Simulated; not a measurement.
# A series of single points on Al3Ni5

System: Al3Ni5 (Cmmm, 8 atoms in the cell).
Method: DFT r2SCAN, scalar-relativistic, plane waves, PAW, no spin polarisation.

The 6 runs differ only in the geometry, by a strain of the cell at fixed fractional positions. Against run 4, the strain is εyy = η. The structure derives from a Materials Project entry.

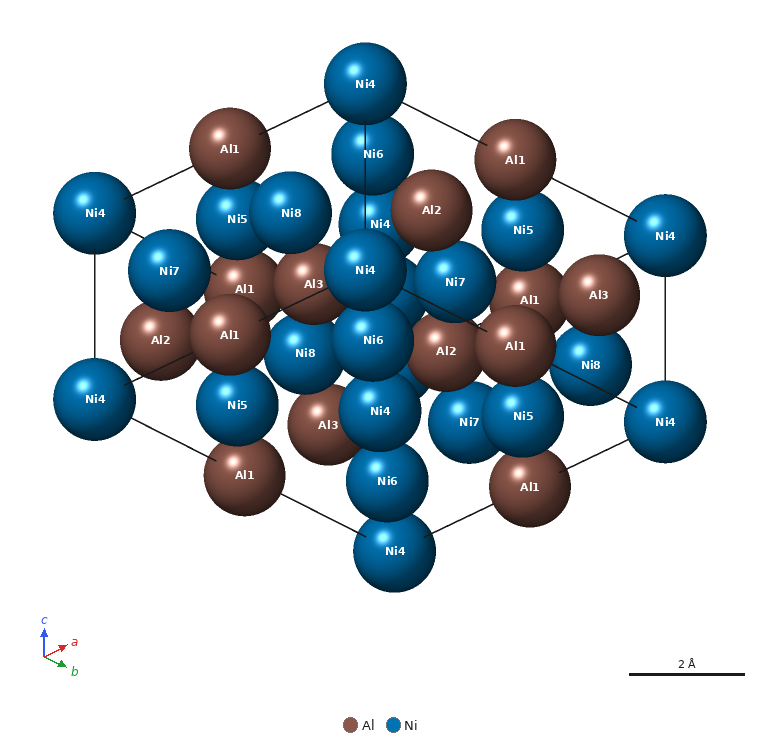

Figure 1. The structure of run 4 (spheres-only view of the cell 2 times as large as that of the calculation, set on its symmetry axes, seen at an oblique angle; atoms are numbered from 1 in the order of the input). An atom can appear more than once, as a periodic image.

### Input of run 4
```yaml
crystal:
  lattice:
    - [3.2911157551, -3.7515539987, 0.0]
    - [3.2911157551, 3.7515539987, 0.0]
    - [0.0, 0.0, 3.7283121877]
  atoms:
    - { symbol: Al, position: [0.5, 0.5, 0.0] }
    - { symbol: Al, position: [0.7792699052, 0.2207300948, 0.5] }
    - { symbol: Al, position: [0.2207300948, 0.7792699052, 0.5] }
    - { symbol: Ni, position: [0.0, 0.0, 0.0] }
    - { symbol: Ni, position: [0.0, 0.5, 0.0] }
    - { symbol: Ni, position: [0.5, 0.0, 0.0] }
    - { symbol: Ni, position: [0.2764619634, 0.2764619634, 0.5] }
    - { symbol: Ni, position: [0.7235380366, 0.7235380366, 0.5] }
basis:
  ecutwfc: 500
kpoints:
  mp_grid: { grid: [8, 8, 10] }
hamiltonian:
  xc: r2scan
scf:
  occupations: { method: gaussian, width: 0.15 }
output:
  forces: true
  stress: true
  eigenvalues: true
```

Command:
```bash
dft run input.yaml --threads 2 --pin off --max-ram 5120MiB --backend cpu --events-out ev --progress --plain --runs-dir out
```

Lattice vectors (Å) and fractional positions of run 4:
```
   3.291116   -3.751554    0.000000
   3.291116    3.751554    0.000000
   0.000000    0.000000    3.728312
Al  0.500000  0.500000  0.000000
Al  0.779270  0.220730  0.500000
Al  0.220730  0.779270  0.500000
Ni  0.000000  0.000000  0.000000
Ni  0.000000  0.500000  0.000000
Ni  0.500000 -0.000000  0.000000
Ni  0.276462  0.276462  0.500000
Ni  0.723538  0.723538  0.500000
```

Run 3 differs from it as follows:
```diff
-    - [3.2911157551, -3.7515539987, 0.0]
-    - [3.2911157551, 3.7515539987, 0.0]
+    - [3.2911157551, -3.5852289446, 0.0]
+    - [3.2911157551, 3.5852289446, 0.0]
```

### Results, with one run withheld

| run | strain parameter η (%) | free energy per atom, from the lowest run given (meV) | pressure (GPa) |
| --- | --- | --- | --- |
| 1 | −7.3892 | 36.84 | 13.63 |
| 2 | −5.9113 | 19.44 | 9.75 |
| 3 | −4.4335 | ? | ? |
| 4 | 0.0000 | 0.00 | −2.65 |
| 5 | 2.9557 | 16.17 | −7.26 |
| 6 | 4.4335 | 29.68 | −9.24 |

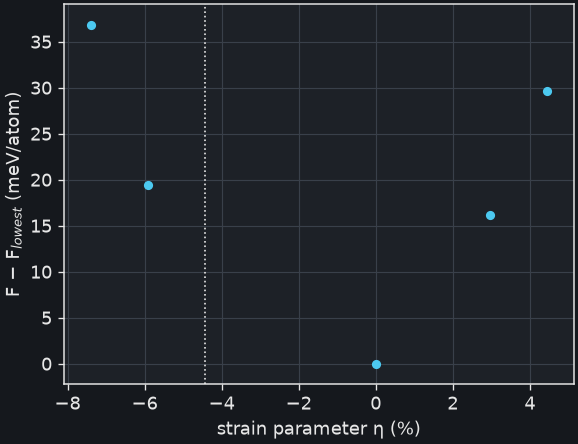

Figure 2. Free energy per atom of the runs given; the dotted line marks run 3.

What should run 3 give?

A cubic polynomial in the coordinate, fitted to the 5 runs given, misses them by under 0.01 meV per atom. With x = η + 1.1823, it reads F = −1.9944 + 0.52907 x + 0.99711 x² − 0.015489 x³ (meV per atom). At run 3 it gives 7.36 meV per atom, and the run itself gives 7.36. The fit has its minimum at η = −1.4460 %.

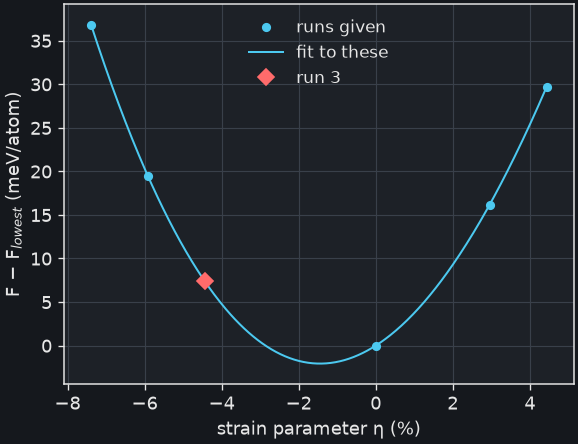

Figure 3. The fit and the withheld run.

### Output, shortened to warnings, some set-up lines, iterations and results (run 3)
```
Basis set: ecut = 500 eV, 2209 PW (Γ), exchange–correlation on 144×144×120 points (64 copies of the dense FFT grid, shifted against one another)
Symmetry: 8 space group operations
k-points: 126 of 640
Initial density: superposition of atomic densities (neutral atoms: chi_scale 0, normalization atom), corrected by the library's trained network
[...]
SCF iter   1: F=—  HF=-30851.822697 eV  |F-HF|=—  |Δ(HF+E_count)|=         —  Δρ=2.40e-2  dr2=4.06e-1  dr2_τ=2.64e-1  ethr=1.77e-3  ⟨swp⟩=6.6  Hψ=29710  notcnv=0  defer=45
SCF iter   2: F=—  HF=-30852.137003 eV  |F-HF|=—  |Δ(HF+E_count)|=   3.14e-1  Δρ=2.28e-2  dr2=3.09e-1  dr2_τ=3.34e-3  ethr=4.11e-4  ⟨swp⟩=2.4  Hψ=15193  notcnv=0  defer=403
SCF iter   3: F=—  HF=-30852.119446 eV  |F-HF|=—  |Δ(HF+E_count)|=   1.76e-2  Δρ=1.76e-2  dr2=2.25e-1  dr2_τ=8.32e-4  ethr=3.12e-4  ⟨swp⟩=2.3  Hψ=11190  notcnv=0  defer=403
SCF iter   4: F=—  HF=-30852.106090 eV  |F-HF|=—  |Δ(HF+E_count)|=   1.34e-2  Δρ=8.09e-3  dr2=5.04e-2  dr2_τ=2.46e-4  ethr=2.27e-4  ⟨swp⟩=1.9  Hψ=8777  notcnv=0  defer=396
SCF iter   5: F=—  HF=-30852.100161 eV  |F-HF|=—  |Δ(HF+E_count)|=   5.93e-3  Δρ=2.20e-3  dr2=3.61e-3  dr2_τ=4.04e-5  ethr=5.09e-5  ⟨swp⟩=1.6  Hψ=8395  notcnv=0  defer=396
SCF iter   6: F=—  HF=-30852.100055 eV  |F-HF|=—  |Δ(HF+E_count)|=   1.07e-4  Δρ=1.81e-3  dr2=1.68e-3  dr2_τ=1.60e-5  ethr=3.65e-6  ⟨swp⟩=2.0  Hψ=11425  notcnv=0  defer=396
SCF iter   7: F=—  HF=-30852.100407 eV  |F-HF|=—  |Δ(HF+E_count)|=   3.52e-4  Δρ=1.59e-3  dr2=1.80e-3  dr2_τ=6.75e-6  ethr=1.70e-6  ⟨swp⟩=2.0  Hψ=11162  notcnv=0  defer=396
SCF iter   8: F=—  HF=-30852.100311 eV  |F-HF|=—  |Δ(HF+E_count)|=   9.52e-5  Δρ=1.16e-3  dr2=9.13e-4  dr2_τ=7.53e-6  ethr=1.70e-6  ⟨swp⟩=1.0  Hψ=7162  notcnv=0  defer=396
SCF iter   9: F=—  HF=-30852.100224 eV  |F-HF|=—  |Δ(HF+E_count)|=   8.73e-5  Δρ=3.63e-4  dr2=8.08e-5  dr2_τ=8.68e-7  ethr=9.23e-7  ⟨swp⟩=1.1  Hψ=7179  notcnv=0  defer=396
SCF iter  10: F=—  HF=-30852.100217 eV  |F-HF|=—  |Δ(HF+E_count)|=   7.62e-6  Δρ=2.56e-5  dr2=3.89e-7  dr2_τ=2.54e-8  ethr=8.16e-8  ⟨swp⟩=2.1  Hψ=9752  notcnv=0  defer=396
SCF iter  11: F=-30852.100217 eV  HF=-30852.100217 eV  |F-HF|=3.40e-8  |Δ(HF+E_count)|=   6.85e-8  Δρ=9.19e-6  dr2=5.95e-8  dr2_τ=7.45e-10  ethr=1.01e-10  ⟨swp⟩=11.2  …
SCF 1 converged in 11 iterations: F = -30852.100217 eV  dr2 = 5.95e-8
SCF converged after 11 iterations
Free energy (F): -30852.100217 eV
Harris-Foulkes:  -30852.100217 eV  (|F-HF|=3.40e-8)
Internal energy: -30852.064279 eV  (E = F + TS)
E sigma→0 (E₀):  -30852.082248 eV
Entropy (-TS):   -0.035938 eV (-4.492 meV/atom)
Fermi energy:    15.833125 eV
--- Per-component energies (eV) ---
  E_band       = -1665.681791
  E_kinetic    = 1507.079039
  E_local      = -21043.186103  (includes V_loc(G=0)·N_el)
  E_nonlocal   = 3235.207688
  E_hartree    = 9055.140048
  E_xc         = -513.109486
  E_vxc        = -693.484552  (∫ρ·V_xc dr)
  E_paw        = -9649.963538  (= ΣΔE_a)
  E_vpaw       = -2830.933596  (= ΣTr[D̂ρ^β])
  E_aug_tail   = 0.001172  (compensation charges beyond the density's cutoff)
  E_vtau       = 49.331306  (kinetic-family band-sum trace: ∫τ·v_τ [+ j·A + Jᵃ·Aᵃ] dr)
  E_ewald      = -13441.552430
  E_core_change = -1.680667  (= ΣΔE_core)
  E_smearing   = -0.035938  (= −TS)
  E_closure    = -0.000000  (closes the sum)
  Σ components = -30852.100217   (vs F -30852.100217, Δ=0.00e0)
--- Forces (eV/Å), atoms counted from 1 ---
  atom   1  Al     0.00000000     0.00000000     0.00000000
  atom   2  Al     0.00000000    -0.04205032     0.00000000
  atom   3  Al     0.00000000     0.04205032     0.00000000
  atom   4  Ni    -0.00000000     0.00000000     0.00000000
  atom   5  Ni     0.00000000     0.00000000     0.00000000
  atom   6  Ni     0.00000000    -0.00000000     0.00000000
  atom   7  Ni     0.05548829     0.00000000     0.00000000
  atom   8  Ni    -0.05548829     0.00000000     0.00000000
  max |Σ_I F_I| component: 1.39e-17 eV/Å
--- Stress (GPa, compression-positive) ---
        5.733527       0.000000       0.000000
        0.000000       8.957541       0.000000
        0.000000       0.000000       3.922725
  P = ⅓ Tr σ = 6.2046 GPa (62.046 kbar)
```

Notes: The run has no spin polarisation, so a magnetic state may lie lower.

Time and hardware: 6 timed runs behind this (r2SCAN single point; inputs of 8 atoms) took 55 to 76 s of wall time each (median 63 s), on 2 threads of Intel Xeon Platinum 8259CL (Skylake/Cascade Lake). The hosts were shared with other jobs. The program was a development build.
